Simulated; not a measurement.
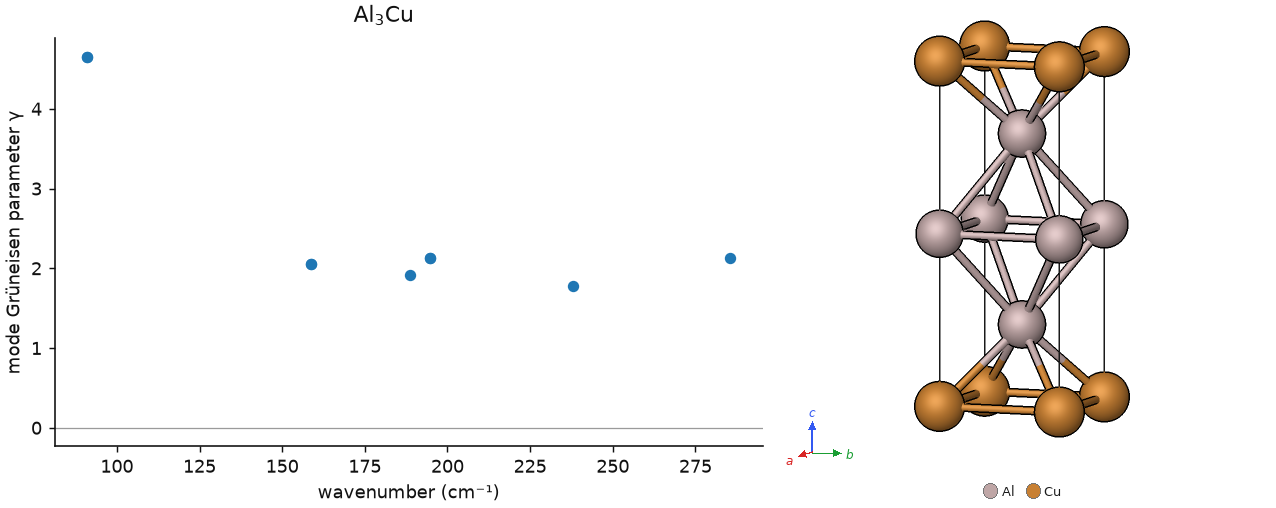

Figure. Mode Grüneisen parameters against frequency for Al₃Cu, space group P4/mmm (No. 123). The cell is drawn beside the plot.

They run from 1.78 to 4.65; none is negative, so every mode shown stiffens under compression.

Calculation: mode Grüneisen parameters, minus d ln(frequency) over d ln(volume), from cells at 0.98 and 1.02 times the rest volume with shape and atoms relaxed, modes matched by rank; plane waves with PAW datasets, Γ-centred k mesh. Level: PBE, no spin polarisation.

| setting | value |
| --- | --- |
| wave cutoff | 420 eV |
| k mesh | 16×16×6 |
| occupations | Fermi–Dirac |
| smearing width | 0.15 eV |
| phonon method | linear response |
| q mesh | 1×1×1 |

Starting cell:
```yaml
crystal:
  lattice:
    - [2.80960, 0.00000, 0.00000]
    - [0.00000, 2.80960, 0.00000]
    - [0.00000, 0.00000, 7.64462]
  atoms:
    - { symbol: Al, position: [0.00000, 0.00000, 0.50000] }
    - { symbol: Al, position: [0.50000, 0.50000, 0.22347] }
    - { symbol: Al, position: [0.50000, 0.50000, 0.77653] }
    - { symbol: Cu, position: [0.00000, 0.00000, 0.00000] }
```

Limits of the calculation: metal sensitive to the k mesh.

Wall-clock times: PBE fixed-volume relaxation (2 runs, 4 atoms), 18 s each; PBE cell relaxation (4 atoms), 33 s; PBE phonon run (3 runs), 81 s to 2.1 min each. They ran on one thread of AMD EPYC 9R45 (Zen 5) or Intel Xeon 6975P-C (Granite Rapids). This isn't a like-for-like benchmark. The hosts were shared with other jobs. The program was a development build.
